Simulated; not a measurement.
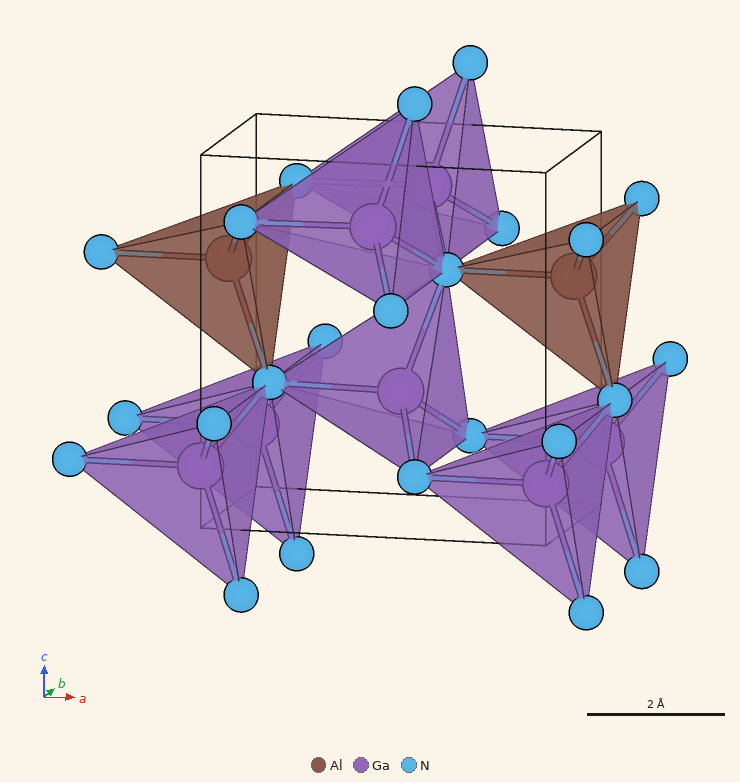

**Figure 1.** The input geometry (polyhedral view of the cell of the calculation, seen slightly off an axis; polyhedra are completed across the faces of the cell). An atom can appear more than once, as a periodic image.

## Single-point calculation of AlGa$_{3}$N$_{4}$

System: AlGa$_{3}$N$_{4}$ (Pm, 8 atoms in the cell).
Method: DFT r2SCAN, scalar-relativistic, plane waves, PAW, no spin polarisation.

The structure derives from a Materials Project entry. It belongs to a series of runs on one base structure; here: strain +0.015 along x and y, +0.015 along z, atoms carried along.

The program's output
```
Engine: dft, x86_64-unknown-linux-gnu
Pseudopotentials: kind: paw
Pseudopotential: Al, paw, valence charge 3, recommended cutoff 500 eV (meta_gga), Al.paw
Pseudopotential: Ga, paw, valence charge 13, recommended cutoff 500 eV (meta_gga), Ga.paw
Pseudopotential: N, paw, valence charge 5, recommended cutoff 500 eV (meta_gga), N.paw
Functional definition: r2SCAN
  parameter k0 = 0.174
  parameter k1 = 0.065
  parameter a1 = 4.9479
  exchange = r2scan_x(k0 = k0, k1 = k1, a1 = a1)
  correlation = r2scan_c
Crystal: 8 atoms, lattice volume = 93.104 Å³
Basis set: ecut = 500 eV, 2349 PW (Γ), exchange–correlation on 160×96×180 points (64 copies of the dense FFT grid, shifted against one another)
Bands: 39, of which v1, the nominal top of the filled ones, is band 31 counted from 1 (30 counted from 0)
Symmetry: 2 space group operations
Space group: Pm (ITA 6), of the structure as read, at distance tolerance 4.5e-5 Å
k-points: 70 of 192 (time reversal used)
Non-local potential: Al, projectors of the file, l = 0: 2, l = 1: 2, l = 2: 1
Non-local potential: Ga, projectors of the file, l = 0: 2, l = 1: 2, l = 2: 3, l = 3: 1
Non-local potential: N, projectors of the file, l = 0: 2, l = 1: 2, l = 2: 1
PAW form: soft (Blöchl's): semilocal exchange-correlation on the pseudo side does not see the compensation charge
PAW frozen core: Al, regenerated for the run's functional (the file was generated under x = pbe(κ = 0.804, μ = 0.2195149727645171), c = pbe(β = 0.06672455060314922))
PAW frozen core: Ga, regenerated for the run's functional (the file was generated under x = pbe(κ = 0.804, μ = 0.2195149727645171), c = pbe(β = 0.06672455060314922))
PAW frozen core: N, regenerated for the run's functional (the file was generated under x = pbe(κ = 0.804, μ = 0.2195149727645171), c = pbe(β = 0.06672455060314922))
PAW one-centre angular grid: Al, 302 points (default); XC on 160 Gauss nodes
PAW one-centre angular grid: Ga, 590 points (default); XC on 160 Gauss nodes
PAW one-centre angular grid: N, 302 points (default); XC on 160 Gauss nodes
Initial density: superposition of atomic densities (neutral atoms: chi_scale 0, normalization atom), corrected by the library's trained network
Initial wavefunctions: pseudopotential atomic-orbital guess
Functional: x = r2scan, c = r2scan; τ floored in thin density (d = 2e-4 eV/Å³)
SCF iter   1: F=—  HF=-13457.364637 eV  |F-HF|=—  |Δ(HF+E_count)|=         —  Δρ=1.10e-2  dr2=5.13e-2  dr2_τ=3.83e-1  ethr=1.77e-3  ⟨swp⟩=6.2  Hψ=10978  notcnv=0  defer=7
preconditioner: auto → Resta (q_TF=auto, 2.550 Å⁻¹)  ε∞=4.2  [insulator: Δε(μ)=2.526 eV  Ē_g=16.979 eV  σ=0.050 eV  W_gap=1.00  n_scr=22 (ndim 8)  ℏωp=30.3 eV  f_vac=0.001  D(μ)=0.00/eV (n_scr^D=0)  ε∞_Penn≈4.2]
SCF iter   2: F=—  HF=-13457.511883 eV  |F-HF|=—  |Δ(HF+E_count)|=   1.47e-1  Δρ=5.44e-3  dr2=1.91e-2  dr2_τ=4.70e-4  ethr=8.27e-5  ⟨swp⟩=2.1  Hψ=5821  notcnv=0  defer=209
SCF iter   3: F=—  HF=-13457.510107 eV  |F-HF|=—  |Δ(HF+E_count)|=   1.78e-3  Δρ=3.32e-3  dr2=4.97e-3  dr2_τ=2.10e-4  ethr=3.07e-5  ⟨swp⟩=2.8  Hψ=4750  notcnv=0  defer=209
SCF iter   4: F=—  HF=-13457.509806 eV  |F-HF|=—  |Δ(HF+E_count)|=   3.00e-4  Δρ=3.06e-4  dr2=7.64e-5  dr2_τ=3.00e-5  ethr=8.01e-6  ⟨swp⟩=2.3  Hψ=4647  notcnv=0  defer=209
SCF iter   5: F=—  HF=-13457.509836 eV  |F-HF|=—  |Δ(HF+E_count)|=   2.93e-5  Δρ=1.59e-4  dr2=1.46e-5  dr2_τ=1.84e-6  ethr=1.23e-7  ⟨swp⟩=2.0  Hψ=4685  notcnv=0  defer=209
SCF iter   6: F=—  HF=-13457.509843 eV  |F-HF|=—  |Δ(HF+E_count)|=   6.89e-6  Δρ=6.48e-5  dr2=4.62e-6  dr2_τ=5.72e-7  ethr=2.35e-8  ⟨swp⟩=2.0  Hψ=4682  notcnv=0  defer=209
SCF iter   7: F=—  HF=-13457.509842 eV  |F-HF|=—  |Δ(HF+E_count)|=   8.35e-7  Δρ=1.67e-5  dr2=2.74e-7  dr2_τ=2.25e-8  ethr=7.45e-9  ⟨swp⟩=2.0  Hψ=3341  notcnv=0  defer=209
SCF iter   8: F=—  HF=-13457.509842 eV  |F-HF|=—  |Δ(HF+E_count)|=   4.63e-8  Δρ=9.98e-6  dr2=1.01e-7  dr2_τ=5.34e-9  ethr=1.61e-10  ⟨swp⟩=13.7  Hψ=19126  notcnv=0
SCF iter   9: F=-13457.509842 eV  HF=-13457.509842 eV  |F-HF|=5.42e-9  |Δ(HF+E_count)|=   1.82e-8  Δρ=3.14e-6  dr2=1.03e-8  dr2_τ=1.01e-10  ethr=1.61e-10  ⟨swp⟩=7.0  Hψ=14741  notcnv=0
SCF 1 converged in 9 iterations: F = -13457.509842 eV  dr2 = 1.03e-8
  greatest PAW one-centre occupation: 0.995 electrons in one spin orbital (limit 2), on the Ga atom at site 3 (counted from 0), in its partial waves of l = 2
```

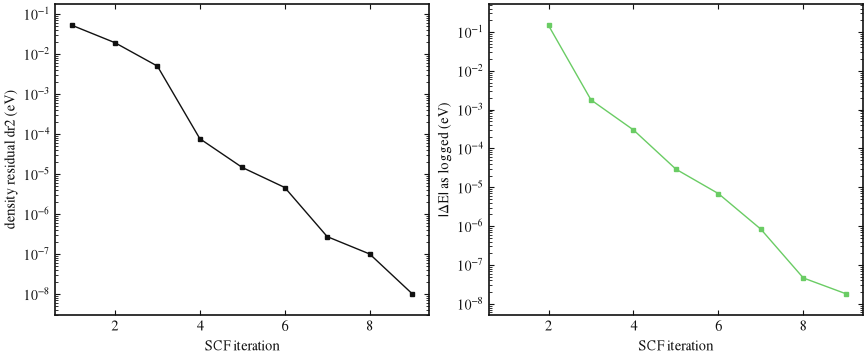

**Figure 2.** Convergence of the self-consistent field: density residual dr2 and size of the energy change against the SCF iteration. The residual falls at every step.

```
SCF converged after 9 iterations
Free energy (F): -13457.509842 eV
Harris-Foulkes:  -13457.509842 eV  (|F-HF|=5.42e-9)
Internal energy: -13457.509842 eV  (E = F + TS)
E sigma→0 (E₀):  -13457.509842 eV
Fermi energy:    9.561368 eV
--- Per-component energies (eV) ---
  E_band       = -79.302920
  E_kinetic    = 894.457911
  E_local      = -6716.642990  (includes V_loc(G=0)·N_el)
  E_nonlocal   = 1482.953013
  E_hartree    = 3079.064508
  E_xc         = -461.437958
  E_vxc        = -546.339418  (∫ρ·V_xc dr)
  E_paw        = -7014.682288  (= ΣΔE_a)
  E_vpaw       = -1381.682210  (= ΣTr[D̂ρ^β])
  E_aug_tail   = -0.000046  (compensation charges beyond the density's cutoff)
  E_vtau       = 29.819474  (kinetic-family band-sum trace: ∫τ·v_τ [+ j·A + Jᵃ·Aᵃ] dr)
  E_ewald      = -4719.084415
  E_core_change = -2.137576  (= ΣΔE_core)
  E_smearing   = -0.000000  (= −TS)
  E_closure    = -0.000000  (closes the sum)
  Σ components = -13457.509842   (vs F -13457.509842, Δ=0.00e0)
--- Forces (eV/Å), atoms counted from 1 ---
  atom   1  Al    -0.01594834     0.00000000    -0.01582568
  atom   2  Ga     0.01106549     0.00000000    -0.01214620
  atom   3  Ga     0.02436444     0.00000000     0.01327897
  atom   4  Ga    -0.00741349     0.00000000     0.01793719
  atom   5  N      0.00207989     0.00000000     0.00341736
  atom   6  N     -0.00027944     0.00000000    -0.00544542
  atom   7  N     -0.00169498     0.00000000     0.00418418
  atom   8  N     -0.01234079     0.00000000    -0.00540498
  max |Σ_I F_I| component: 1.67e-4 eV/Å
--- Stress (GPa, compression-positive) ---
       -8.072504       0.000000       0.003979
        0.000000      -8.223152       0.000000
        0.003926       0.000000      -8.198455
  P = ⅓ Tr σ = -8.1647 GPa (-81.647 kbar)
--- Band table (eV; the first three rows and the last of 70) ---
  k-point 0: bands = ["-7.9952", "-7.1481", "-6.9464", "-6.6857", "-5.4177", "-5.4163", "-5.4012", "-5.3623", "-5.3137", "-5.2765", "-5.2643", "-5.2262", "-5.1829", "-5.1338", "-5.1332", "-5.0830", "-4.3504", "-4.2562", "-3.7242", "1.5745", "2.1781", "3.3596", "4.3653", "5.7332", "6.2274", "7.1655", "7.2675", "7.4599", "8.2029", "8.2501", "8.2806", "10.8422", "13.2566", "13.9928", "14.4847", "15.1303", "17.8085", "18.4383", "18.8524"]
  k-point 1: bands = ["-7.8503", "-7.2128", "-6.9535", "-6.7076", "-5.4150", "-5.4032", "-5.3651", "-5.3513", "-5.3112", "-5.2802", "-5.2674", "-5.2249", "-5.1897", "-5.1515", "-5.1422", "-5.0902", "-4.7467", "-4.1528", "-3.6806", "1.8077", "2.6288", "3.5851", "4.1850", "5.9176", "6.3136", "6.8246", "6.9716", "7.1797", "7.5008", "8.0873", "8.1640", "11.8374", "13.9015", "14.1057", "14.7553", "15.3957", "17.4046", "17.9708", "18.2818"]
  k-point 2: bands = ["-7.5532", "-7.4473", "-6.9459", "-6.7295", "-5.4098", "-5.3936", "-5.3250", "-5.3228", "-5.2950", "-5.2739", "-5.2436", "-5.2184", "-5.2001", "-5.1531", "-5.1519", "-5.1177", "-5.0947", "-4.0345", "-3.7626", "2.3170", "2.5511", "4.3131", "4.5932", "5.3038", "5.7586", "6.3141", "6.5167", "7.5280", "7.6803", "7.7364", "7.9593", "13.1223", "13.3282", "14.7965", "15.2208", "16.2083", "16.5686", "17.2152", "17.8655"]
  k-point 69: bands = ["-7.1006", "-6.9420", "-6.8527", "-6.4957", "-5.3867", "-5.3608", "-5.2966", "-5.2885", "-5.2662", "-5.2539", "-5.2178", "-5.1844", "-5.1716", "-5.1036", "-5.0915", "-4.4885", "-4.0564", "-3.9687", "-3.8421", "1.7816", "1.8885", "1.9196", "2.6099", "6.2449", "6.3662", "6.4928", "6.4981", "6.5589", "6.6079", "6.6730", "6.6852", "13.1037", "13.1643", "13.2005", "13.6641", "15.9370", "16.5819", "16.7679", "17.8699"]
```

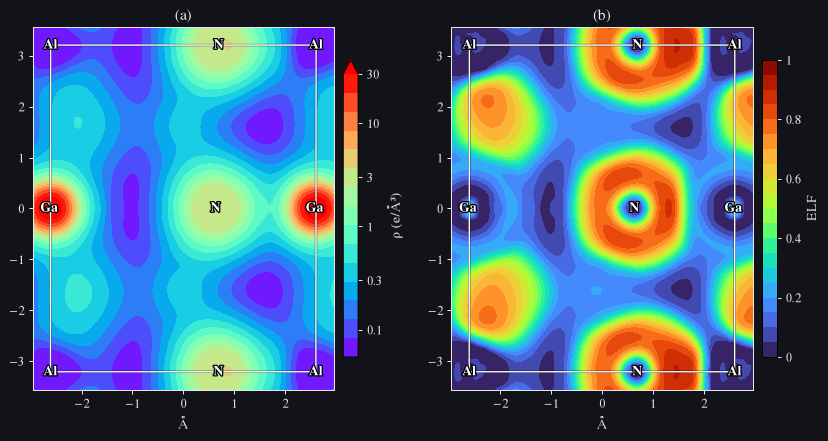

**Figure 3.** (a) valence electron density; (b) ELF on the (011) plane of the conventional cell. The section cuts through Al, Ga and N sites. Al–N (1.92 Å): the density is about 0.66 e/Å³ at the midpoint; the ELF peaks at about 0.90 between the atoms, which marks a polar covalent bond. Ga–N (1.98 Å): the density is about 0.72 e/Å³ at the midpoint; the ELF is about 0.45 at the midpoint. Away from the nuclei the density in this plane falls to 0.06 e/Å³ at its lowest. In a PAW calculation such maps are meaningful between the atoms, not at the nuclei.

The run was set up as follows.

The input
```yaml
crystal:
  lattice:
    - [5.2160040049, 0.0, 1.74463e-05]
    - [0.0, 3.2108655209, 0.0]
    - [-0.0037497943, 0.0, 5.5591494966]
  atoms:
    - { symbol: Al, position: [0.0005828853, 0.5, 0.6672982354] }
    - { symbol: Ga, position: [0.4991712869, 0.5, 0.3350606988] }
    - { symbol: Ga, position: [0.4992511917, 0.0, 0.8314570704] }
    - { symbol: Ga, position: [0.9998609984, 0.0, 0.1661913851] }
    - { symbol: "N", position: [0.119413044, 0.5, 0.3406010344] }
    - { symbol: "N", position: [0.1173310426, 0.0, 0.8259310373] }
    - { symbol: "N", position: [0.6202395499, 0.0, 0.1661937141] }
    - { symbol: "N", position: [0.6317500112, 0.5, 0.6672678245] }
basis:
  ecutwfc: 500
kpoints:
  mp_grid: { grid: [6, 8, 4] }
hamiltonian:
  xc: r2scan
scf:
  occupations: { method: gaussian, width: 0.05 }
output:
  forces: true
  stress: true
  eigenvalues: true
  write_density: true
  write_potential: true
  elf: true
  volumetric_format: npy
```

Run as:
```bash
dft run input.yaml --threads 2 --pin off --max-ram 5120MiB --backend cpu --events-out ev --progress --plain --runs-dir out
```

Results in brief

- outcome: converged
- space group (tolerance 0.01 Å): Pm (6)
- electrons treated: 62
- free energy: −13457.5098 eV
- Fermi energy: 9.561 eV
- gap on the k-point mesh: 2.56 eV
- pressure: −8.16 GPa
- largest force (length of the vector): 0.028 eV/Å
- hardware: 2 threads of AMD EPYC (Zen 5), 32 GiB of memory available, shared host
- wall time: 11 s (CPU time 21 s)
- peak memory: 0.7 GiB

Notes

The cell is under a tension of 8.2 GPa at this level, so it is not at its volume of zero pressure.
